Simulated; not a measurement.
Run report: BaSc2O4, field-gradient calculation (part 1 of 3)

BaSc2O4 (C2/c, 42 atoms in the cell), computed with DFT, PBE, plane waves, PAW, no spin polarisation.

The structure derives from an entry of the Crystallography Open Database.

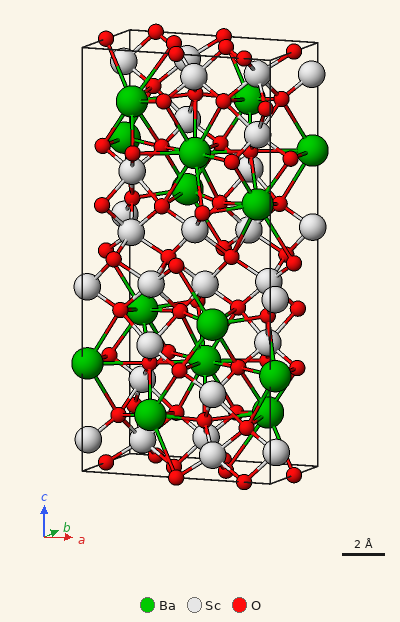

**Figure 1.** The input geometry (ball-and-stick view of the cell 2 times as large as that of the calculation, set on its symmetry axes, seen slightly off an axis).

### Key numbers

- outcome: converged
- space group (tolerance 0.01 Å): C2/c (15)
- electrons treated: 336
- free energy: −75024.2740 eV
- Fermi energy: 10.726 eV
- gap on the k-point mesh: 3.95 eV
- pressure: 2.53 GPa
- field gradient V_zz (10²¹ V/m²): Ba 11.99, Ba 11.99, Ba 11.58, Ba 11.58, Ba 11.58, Ba 11.58, Sc −1.21, Sc −1.21 (the first 8 of 42 sites)
- largest force (length of the vector): 1.587 eV/Å
- hardware: 4 threads of Arm Neoverse V1, 24 GiB of memory available, shared host
- wall time: 2 min (CPU time 7.7 min)
- peak memory: 3.6 GiB

### Remarks

Settings noted for this run: scf.convergence.dr2_threshold = 1e-11. Warnings of the run: the field gradients leave out spin–orbit coupling.

### Input
```yaml
crystal:
  lattice:
    - [4.92, -2.905, 0.0]
    - [4.92, 2.905, 0.0]
    - [0.0, 0.0, 20.65]
  atoms:
    - { symbol: Ba, position: [0.891, 0.109, 0.25] }
    - { symbol: Ba, position: [0.109, 0.891, 0.75] }
    - { symbol: Ba, position: [0.2254, 0.4434, 0.1385] }
    - { symbol: Ba, position: [0.5566, 0.7746, 0.3615] }
    - { symbol: Ba, position: [0.7746, 0.5566, 0.8615] }
    - { symbol: Ba, position: [0.4434, 0.2254, 0.6385] }
    - { symbol: Sc, position: [0.5582, 0.7742, 0.1969] }
    - { symbol: Sc, position: [0.2258, 0.4418, 0.3031] }
    - { symbol: Sc, position: [0.4418, 0.2258, 0.8031] }
    - { symbol: Sc, position: [0.7742, 0.5582, 0.6969] }
    - { symbol: Sc, position: [0.545, 0.783, 0.053] }
    - { symbol: Sc, position: [0.217, 0.455, 0.447] }
    - { symbol: Sc, position: [0.455, 0.217, 0.947] }
    - { symbol: Sc, position: [0.783, 0.545, 0.553] }
    - { symbol: Sc, position: [0.8858, 0.1198, 0.0697] }
    - { symbol: Sc, position: [0.8802, 0.1142, 0.4303] }
    - { symbol: Sc, position: [0.1142, 0.8802, 0.9303] }
    - { symbol: Sc, position: [0.1198, 0.8858, 0.5697] }
    - { symbol: O, position: [0.43, 0.57, 0.25] }
    - { symbol: O, position: [0.57, 0.43, 0.75] }
    - { symbol: O, position: [0.891, 0.637, 0.248] }
    - { symbol: O, position: [0.363, 0.109, 0.252] }
    - { symbol: O, position: [0.109, 0.363, 0.752] }
    - { symbol: O, position: [0.637, 0.891, 0.748] }
    - { symbol: O, position: [0.226, 0.904, 0.123] }
    - { symbol: O, position: [0.096, 0.774, 0.377] }
    - { symbol: O, position: [0.774, 0.096, 0.877] }
    - { symbol: O, position: [0.904, 0.226, 0.623] }
    - { symbol: O, position: [0.747, 0.459, 0.121] }
    - { symbol: O, position: [0.541, 0.253, 0.379] }
    - { symbol: O, position: [0.253, 0.541, 0.879] }
    - { symbol: O, position: [0.459, 0.747, 0.621] }
    - { symbol: O, position: [0.683, 0.989, 0.121] }
    - { symbol: O, position: [0.011, 0.317, 0.379] }
    - { symbol: O, position: [0.317, 0.011, 0.879] }
    - { symbol: O, position: [0.989, 0.683, 0.621] }
    - { symbol: O, position: [0.21, 0.096, 0.0025] }
    - { symbol: O, position: [0.904, 0.79, 0.4975] }
    - { symbol: O, position: [0.79, 0.904, 0.9975] }
    - { symbol: O, position: [0.096, 0.21, 0.5025] }
    - { symbol: O, position: [0.5, 0.5, 0.0] }
    - { symbol: O, position: [0.5, 0.5, 0.5] }
kpoints:
  mp_grid: { grid: [5, 5, 2] }
scf:
  occupations: { method: fermi_dirac, width: 0.02 }
  convergence: { dr2_threshold: 1.0e-11 }
hamiltonian:
  xc: pbe
  pseudopotentials: { kind: paw }
output:
  forces: true
  stress: true
  populations: true
  efg:
    quadrupole_moments_barn: { Ba: 0.236, Sc: -0.22, O: -0.02558 }
    contact_densities: true
  write_density: true
  write_potential: true
  elf: true
  volumetric_format: npy
```

Launched with:
```bash
dft run input.yaml --threads 4 --pin off --max-ram 8192MiB --backend cpu --events-out ev --progress --plain --runs-dir out
```

### Output
```
Ba: output.efg is read without spin–orbit coupling, which moves field gradients at and beside such atoms by some per cent and up to a factor of two; PAW files take it under magnetization.noncollinear and magnetization.spin_orbit
Engine: dft, aarch64-unknown-linux-gnu
Pseudopotentials: kind: paw
Pseudopotential: Ba, paw, valence charge 10, recommended cutoff 420 eV (normal), Ba.paw
Pseudopotential: Sc, paw, valence charge 11, recommended cutoff 420 eV (normal), Sc.paw
Pseudopotential: O, paw, valence charge 6, recommended cutoff 420 eV (normal), O.paw
Functional definition: PBE
  parameter kappa = 0.804
  parameter beta = 0.06672455060314922
  exchange = pbe_x(kappa = kappa, mu = beta*pi^2/3)
  correlation = pbe_c(beta = beta)
Crystal: 42 atoms, lattice volume = 590.284 Å³
Basis set: ecut = 420 eV, 11601 PW (Γ), exchange–correlation on 80×80×288 points (8 copies of the dense FFT grid, shifted against one another)
Bands: 210, of which v1, the nominal top of the filled ones, is band 168 counted from 1 (167 counted from 0)
Symmetry: 4 space group operations
Space group: C2/c (ITA 15), of the structure as read, at distance tolerance 8.4e-5 Å
k-points: 18 of 50
Non-local potential: Ba, projectors of the file, l = 0: 3, l = 1: 2, l = 2: 2, l = 3: 2
Non-local potential: Sc, projectors of the file, l = 0: 3, l = 1: 2, l = 2: 3, l = 3: 1
Non-local potential: O, projectors of the file, l = 0: 2, l = 1: 2, l = 2: 1
PAW form: soft (Blöchl's): semilocal exchange-correlation on the pseudo side does not see the compensation charge
PAW one-centre angular grid: Ba, 194 points (default); XC on 64 Gauss nodes
PAW one-centre angular grid: Sc, 590 points (default); XC on 64 Gauss nodes
PAW one-centre angular grid: O, 110 points (default); XC on 64 Gauss nodes
Initial density: superposition of atomic densities (neutral atoms: chi_scale 0, normalization atom), corrected by the library's trained network
Initial wavefunctions: pseudopotential atomic-orbital guess
Functional: x = pbe(κ = 0.804, μ = 0.2195149727645171), c = pbe(β = 0.06672455060314922)
SCF iter   1: F=—  HF=-75024.270259 eV  |F-HF|=—  |Δ(HF+E_count)|=         —  Δρ=1.74e-3  dr2=9.29e-3  ethr=1.77e-3  ⟨swp⟩=7.6  Hψ=18085  notcnv=0  defer=180
preconditioner: auto → Resta (q_TF=auto, 2.484 Å⁻¹)  ε∞=3.6  [insulator: Δε(μ)=3.966 eV  Ē_g=16.694 eV  σ=0.020 eV  W_gap=1.00  n_scr=152 (ndim 8)  ℏωp=27.0 eV  f_vac=0.019  D(μ)=0.00/eV (n_scr^D=0)  ε∞_Penn≈3.6]
SCF iter   2: F=—  HF=-75024.270581 eV  |F-HF|=—  |Δ(HF+E_count)|=   3.22e-4  Δρ=8.96e-4  dr2=2.04e-3  ethr=2.77e-6  ⟨swp⟩=2.2  Hψ=7492  notcnv=0  defer=621
SCF iter   3: F=—  HF=-75024.272906 eV  |F-HF|=—  |Δ(HF+E_count)|=   2.32e-3  Δρ=4.24e-4  dr2=7.41e-4  ethr=6.06e-7  ⟨swp⟩=2.0  Hψ=5177  notcnv=0  defer=621
SCF iter   4: F=—  HF=-75024.273139 eV  |F-HF|=—  |Δ(HF+E_count)|=   2.33e-4  Δρ=1.14e-4  dr2=7.86e-5  ethr=2.21e-7  ⟨swp⟩=2.0  Hψ=5171  notcnv=0  defer=621
SCF iter   5: F=—  HF=-75024.273400 eV  |F-HF|=—  |Δ(HF+E_count)|=   2.61e-4  Δρ=3.72e-5  dr2=1.08e-5  ethr=2.34e-8  ⟨swp⟩=2.0  Hψ=4429  notcnv=0  defer=621
SCF iter   6: F=—  HF=-75024.273977 eV  |F-HF|=—  |Δ(HF+E_count)|=   5.77e-4  Δρ=2.12e-5  dr2=2.68e-6  ethr=3.20e-9  ⟨swp⟩=2.0  Hψ=6092  notcnv=0  defer=621
SCF iter   7: F=—  HF=-75024.273977 eV  |F-HF|=—  |Δ(HF+E_count)|=   5.47e-7  Δρ=1.31e-5  dr2=9.60e-7  ethr=7.98e-10  ⟨swp⟩=2.0  Hψ=5936  notcnv=0  defer=621
SCF iter   8: F=—  HF=-75024.273977 eV  |F-HF|=—  |Δ(HF+E_count)|=   8.94e-8  Δρ=3.46e-6  dr2=8.62e-8  ethr=2.86e-10  ⟨swp⟩=2.0  Hψ=4702  notcnv=0  defer=621
SCF iter   9: F=—  HF=-75024.273977 eV  |F-HF|=—  |Δ(HF+E_count)|=   6.39e-8  Δρ=1.38e-6  dr2=1.15e-8  ethr=2.57e-11  ⟨swp⟩=2.0  Hψ=5051  notcnv=0  defer=621
SCF iter  10: F=—  HF=-75024.273977 eV  |F-HF|=—  |Δ(HF+E_count)|=   3.27e-9  Δρ=6.11e-7  dr2=2.09e-9  ethr=3.43e-12  ⟨swp⟩=2.0  Hψ=5154  notcnv=0  defer=621
SCF iter  11: F=—  HF=-75024.273977 eV  |F-HF|=—  |Δ(HF+E_count)|=  2.91e-11  Δρ=1.49e-7  dr2=1.45e-10  ethr=1.00e-12  ⟨swp⟩=2.0  Hψ=5007  notcnv=0  defer=621
SCF iter  12: F=—  HF=-75024.273977 eV  |F-HF|=—  |Δ(HF+E_count)|=  1.02e-10  Δρ=7.89e-8  dr2=3.74e-11  ethr=1.00e-12  ⟨swp⟩=1.0  Hψ=3133  notcnv=0  defer=621
SCF iter  13: F=—  HF=-75024.273977 eV  |F-HF|=—  |Δ(HF+E_count)|=    0.00e0  Δρ=5.19e-8  dr2=1.45e-11  ethr=1.00e-12  ⟨swp⟩=14.9  Hψ=24929  notcnv=0
SCF iter  14: F=-75024.273977 eV  HF=-75024.273977 eV  |F-HF|=1.46e-11  |Δ(HF+E_count)|=  1.46e-11  Δρ=1.16e-8  dr2=6.78e-13  ethr=1.00e-12  ⟨swp⟩=5.0  Hψ=13742  notcnv=0
SCF 1 converged in 14 iterations: F = -75024.273977 eV  dr2 = 6.78e-13
  greatest PAW one-centre occupation: 0.998 electrons in one spin orbital (limit 2), on the Sc atom at site 9 (counted from 0), in its partial waves of l = 0
```

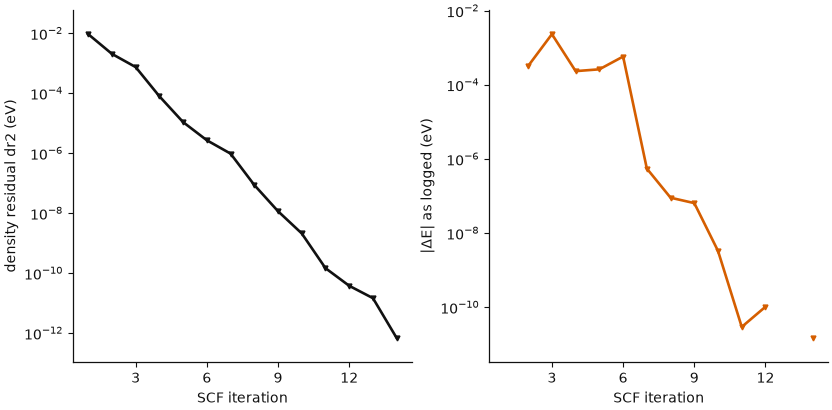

**Figure 2.** Convergence of the self-consistent field: density residual dr2 and size of the energy change against the SCF iteration. The residual falls at every step.

```
SCF converged after 14 iterations
Free energy (F): -75024.273977 eV
Harris-Foulkes:  -75024.273977 eV  (|F-HF|=1.46e-11)
Internal energy: -75024.273977 eV  (E = F + TS)
E sigma→0 (E₀):  -75024.273977 eV
Fermi energy:    10.726434 eV
--- Per-component energies (eV) ---
  E_band       = -1707.920680
  E_kinetic    = 8412.053255
  E_local      = -20160.118574  (includes V_loc(G=0)·N_el)
  E_nonlocal   = 2439.628210
  E_hartree    = 7363.265224
  E_xc         = -4079.541098
  E_vxc        = -4687.252415  (∫ρ·V_xc dr)
  E_paw        = -46598.768852  (= ΣΔE_a)
  E_vpaw       = -2438.820376  (= ΣTr[D̂ρ^β])
  E_aug_tail   = 0.058744  (compensation charges beyond the density's cutoff)
  E_ewald      = -22400.850887
  E_smearing   = -0.000000  (= −TS)
  E_closure    = 0.000000  (closes the sum)
  Σ components = -75024.273977   (vs F -75024.273977, Δ=0.00e0)
--- Forces (eV/Å), atoms counted from 1 ---
  atom   1  Ba     0.00000000     0.00209722     0.00000000
  atom   2  Ba     0.00000000    -0.00209722     0.00000000
  atom   3  Ba    -0.00754038    -0.03217842    -0.38685440
  atom   4  Ba     0.00754038    -0.03217842     0.38685440
  atom   5  Ba     0.00754038     0.03217842     0.38685440
  atom   6  Ba    -0.00754038     0.03217842    -0.38685440
  atom   7  Sc     0.23741453     0.31349506    -1.10078651
  atom   8  Sc    -0.23741453     0.31349506     1.10078651
  atom   9  Sc    -0.23741453    -0.31349506     1.10078651
  atom  10  Sc     0.23741453    -0.31349506    -1.10078651
  atom  11  Sc    -0.00518172     0.23372635    -0.08605552
  atom  12  Sc     0.00518172     0.23372635     0.08605552
  atom  13  Sc     0.00518172    -0.23372635     0.08605552
  atom  14  Sc    -0.00518172    -0.23372635    -0.08605552
  atom  15  Sc     0.16838108    -0.04572670    -0.36856569
  atom  16  Sc    -0.16838108    -0.04572670     0.36856569
  atom  17  Sc    -0.16838108     0.04572670     0.36856569
  atom  18  Sc     0.16838108     0.04572670    -0.36856569
  atom  19  O      0.00000000     0.12084083     0.00000000
  atom  20  O      0.00000000    -0.12084083     0.00000000
  atom  21  O      0.24303428    -0.31231909     0.25930894
  atom  22  O     -0.24303428    -0.31231909    -0.25930894
  atom  23  O     -0.24303428     0.31231909    -0.25930894
  atom  24  O      0.24303428     0.31231909     0.25930894
  atom  25  O      0.28030859    -0.27875945     0.35168808
  atom  26  O     -0.28030859    -0.27875945    -0.35168808
  atom  27  O     -0.28030859     0.27875945    -0.35168808
  atom  28  O      0.28030859     0.27875945     0.35168808
  atom  29  O      0.55670613     0.39870014     0.16506287
  atom  30  O     -0.55670613     0.39870014    -0.16506287
  atom  31  O     -0.55670613    -0.39870014    -0.16506287
  atom  32  O      0.55670613    -0.39870014     0.16506287
  atom  33  O     -1.16112601    -0.01223643     1.08161328
  atom  34  O      1.16112601    -0.01223643    -1.08161328
  atom  35  O      1.16112601     0.01223643    -1.08161328
  atom  36  O     -1.16112601     0.01223643     1.08161328
  atom  37  O      0.08700930     0.18688213     0.40613504
  atom  38  O     -0.08700930     0.18688213    -0.40613504
  atom  39  O     -0.08700930    -0.18688213    -0.40613504
  atom  40  O      0.08700930    -0.18688213     0.40613504
  atom  41  O      0.00000000     0.00000000    -0.00000000
  atom  42  O      0.00000000     0.00000000     0.00000000
  max |Σ_I F_I| component: 5.55e-16 eV/Å
--- Stress (GPa, compression-positive) ---
        2.822655       0.000000      -0.012919
        0.000000       2.527415       0.000000
       -0.012919       0.000000       2.250603
  P = ⅓ Tr σ = 2.5336 GPa (25.336 kbar)
--- PAW observables at the nuclei: V_zz in 10²¹ V/m², potentials from the cell's mean, atoms counted from 1 ---
  atom   1  Ba V_zz =   +11.990488   η = 0.0745   by run symmetry: allowed   C_q = +68.4232 MHz
            electrostatic potential = -9624.879333 V   contact ρ = 2065457.801054 e/Å³
  atom   2  Ba V_zz =   +11.990488   η = 0.0745   by run symmetry: allowed   C_q = +68.4232 MHz
            electrostatic potential = -9624.879333 V   contact ρ = 2065457.801054 e/Å³
  atom   3  Ba V_zz =   +11.581647   η = 0.0732   by run symmetry: allowed   C_q = +66.0901 MHz
            electrostatic potential = -9625.262634 V   contact ρ = 2065459.225677 e/Å³
  atom   4  Ba V_zz =   +11.581647   η = 0.0732   by run symmetry: allowed   C_q = +66.0901 MHz
            electrostatic potential = -9625.262634 V   contact ρ = 2065459.225677 e/Å³
  atom   5  Ba V_zz =   +11.581647   η = 0.0732   by run symmetry: allowed   C_q = +66.0901 MHz
            electrostatic potential = -9625.262634 V   contact ρ = 2065459.225677 e/Å³
  atom   6  Ba V_zz =   +11.581647   η = 0.0732   by run symmetry: allowed   C_q = +66.0901 MHz
            electrostatic potential = -9625.262634 V   contact ρ = 2065459.225677 e/Å³
  atom   7  Sc V_zz =    -1.210834   η = 0.3763   by run symmetry: allowed   C_q = +6.4411 MHz
            electrostatic potential = -2371.795190 V   contact ρ = 48559.303301 e/Å³
  atom   8  Sc V_zz =    -1.210834   η = 0.3763   by run symmetry: allowed   C_q = +6.4411 MHz
            electrostatic potential = -2371.795190 V   contact ρ = 48559.303301 e/Å³
  atom   9  Sc V_zz =    -1.210834   η = 0.3763   by run symmetry: allowed   C_q = +6.4411 MHz
            electrostatic potential = -2371.795190 V   contact ρ = 48559.303301 e/Å³
  atom  10  Sc V_zz =    -1.210834   η = 0.3763   by run symmetry: allowed   C_q = +6.4411 MHz
            electrostatic potential = -2371.795190 V   contact ρ = 48559.303301 e/Å³
  atom  11  Sc V_zz =    +3.156570   η = 0.4173   by run symmetry: allowed   C_q = -16.7916 MHz
            electrostatic potential = -2371.308266 V   contact ρ = 48558.257881 e/Å³
  atom  12  Sc V_zz =    +3.156570   η = 0.4173   by run symmetry: allowed   C_q = -16.7916 MHz
            electrostatic potential = -2371.308266 V   contact ρ = 48558.257881 e/Å³
  atom  13  Sc V_zz =    +3.156570   η = 0.4173   by run symmetry: allowed   C_q = -16.7916 MHz
            electrostatic potential = -2371.308266 V   contact ρ = 48558.257881 e/Å³
  atom  14  Sc V_zz =    +3.156570   η = 0.4173   by run symmetry: allowed   C_q = -16.7916 MHz
            electrostatic potential = -2371.308266 V   contact ρ = 48558.257881 e/Å³
  atom  15  Sc V_zz =    +3.961052   η = 0.0748   by run symmetry: allowed   C_q = -21.0711 MHz
            electrostatic potential = -2371.632470 V   contact ρ = 48558.922777 e/Å³
  atom  16  Sc V_zz =    +3.961052   η = 0.0748   by run symmetry: allowed   C_q = -21.0711 MHz
            electrostatic potential = -2371.632470 V   contact ρ = 48558.922777 e/Å³
  atom  17  Sc V_zz =    +3.961052   η = 0.0748   by run symmetry: allowed   C_q = -21.0711 MHz
            electrostatic potential = -2371.632470 V   contact ρ = 48558.922777 e/Å³
  atom  18  Sc V_zz =    +3.961052   η = 0.0748   by run symmetry: allowed   C_q = -21.0711 MHz
            electrostatic potential = -2371.632470 V   contact ρ = 48558.922777 e/Å³
  atom  19  O  V_zz =    -1.680139   η = 0.2279   by run symmetry: allowed   C_q = +1.0392 MHz
            electrostatic potential = -626.326367 V   contact ρ = 2157.105299 e/Å³
  atom  20  O  V_zz =    -1.680139   η = 0.2279   by run symmetry: allowed   C_q = +1.0392 MHz
            electrostatic potential = -626.326367 V   contact ρ = 2157.105299 e/Å³
  atom  21  O  V_zz =    -1.448996   η = 0.2315   by run symmetry: allowed   C_q = +0.8962 MHz
            electrostatic potential = -626.359477 V   contact ρ = 2157.088163 e/Å³
  atom  22  O  V_zz =    -1.448996   η = 0.2315   by run symmetry: allowed   C_q = +0.8962 MHz
            electrostatic potential = -626.359477 V   contact ρ = 2157.088163 e/Å³
  atom  23  O  V_zz =    -1.448996   η = 0.2315   by run symmetry: allowed   C_q = +0.8962 MHz
            electrostatic potential = -626.359477 V   contact ρ = 2157.088163 e/Å³
  atom  24  O  V_zz =    -1.448996   η = 0.2315   by run symmetry: allowed   C_q = +0.8962 MHz
            electrostatic potential = -626.359477 V   contact ρ = 2157.088163 e/Å³
  atom  25  O  V_zz =    -1.327949   η = 0.5550   by run symmetry: allowed   C_q = +0.8214 MHz
            electrostatic potential = -626.359334 V   contact ρ = 2156.970301 e/Å³
  atom  26  O  V_zz =    -1.327949   η = 0.5550   by run symmetry: allowed   C_q = +0.8214 MHz
            electrostatic potential = -626.359334 V   contact ρ = 2156.970301 e/Å³
  atom  27  O  V_zz =    -1.327949   η = 0.5550   by run symmetry: allowed   C_q = +0.8214 MHz
            electrostatic potential = -626.359334 V   contact ρ = 2156.970301 e/Å³
  atom  28  O  V_zz =    -1.327949   η = 0.5550   by run symmetry: allowed   C_q = +0.8214 MHz
            electrostatic potential = -626.359334 V   contact ρ = 2156.970301 e/Å³
  atom  29  O  V_zz =    +1.293269   η = 0.7896   by run symmetry: allowed   C_q = -0.7999 MHz
            electrostatic potential = -626.296206 V   contact ρ = 2156.940822 e/Å³
  atom  30  O  V_zz =    +1.293269   η = 0.7896   by run symmetry: allowed   C_q = -0.7999 MHz
            electrostatic potential = -626.296206 V   contact ρ = 2156.940822 e/Å³
  atom  31  O  V_zz =    +1.293269   η = 0.7896   by run symmetry: allowed   C_q = -0.7999 MHz
            electrostatic potential = -626.296206 V   contact ρ = 2156.940822 e/Å³
  atom  32  O  V_zz =    +1.293269   η = 0.7896   by run symmetry: allowed   C_q = -0.7999 MHz
            electrostatic potential = -626.296206 V   contact ρ = 2156.940822 e/Å³
  atom  33  O  V_zz =    +0.839641   η = 0.7236   by run symmetry: allowed   C_q = -0.5193 MHz
            electrostatic potential = -626.514188 V   contact ρ = 2157.099078 e/Å³
  atom  34  O  V_zz =    +0.839641   η = 0.7236   by run symmetry: allowed   C_q = -0.5193 MHz
            electrostatic potential = -626.514188 V   contact ρ = 2157.099078 e/Å³
  atom  35  O  V_zz =    +0.839641   η = 0.7236   by run symmetry: allowed   C_q = -0.5193 MHz
            electrostatic potential = -626.514188 V   contact ρ = 2157.099078 e/Å³
  atom  36  O  V_zz =    +0.839641   η = 0.7236   by run symmetry: allowed   C_q = -0.5193 MHz
            electrostatic potential = -626.514188 V   contact ρ = 2157.099078 e/Å³
  atom  37  O  V_zz =    -1.674143   η = 0.5415   by run symmetry: allowed   C_q = +1.0355 MHz
            electrostatic potential = -626.091658 V   contact ρ = 2156.858784 e/Å³
  atom  38  O  V_zz =    -1.674143   η = 0.5415   by run symmetry: allowed   C_q = +1.0355 MHz
            electrostatic potential = -626.091658 V   contact ρ = 2156.858784 e/Å³
  atom  39  O  V_zz =    -1.674143   η = 0.5415   by run symmetry: allowed   C_q = +1.0355 MHz
            electrostatic potential = -626.091658 V   contact ρ = 2156.858784 e/Å³
  atom  40  O  V_zz =    -1.674143   η = 0.5415   by run symmetry: allowed   C_q = +1.0355 MHz
            electrostatic potential = -626.091658 V   contact ρ = 2156.858784 e/Å³
  atom  41  O  V_zz =    -2.373054   η = 0.4688   by run symmetry: allowed   C_q = +1.4678 MHz
            electrostatic potential = -626.301318 V   contact ρ = 2157.490418 e/Å³
  atom  42  O  V_zz =    -2.373054   η = 0.4688   by run symmetry: allowed   C_q = +1.4678 MHz
            electrostatic potential = -626.301318 V   contact ρ = 2157.490418 e/Å³
--- Band table (eV; the first three rows and the last of 18) ---
```
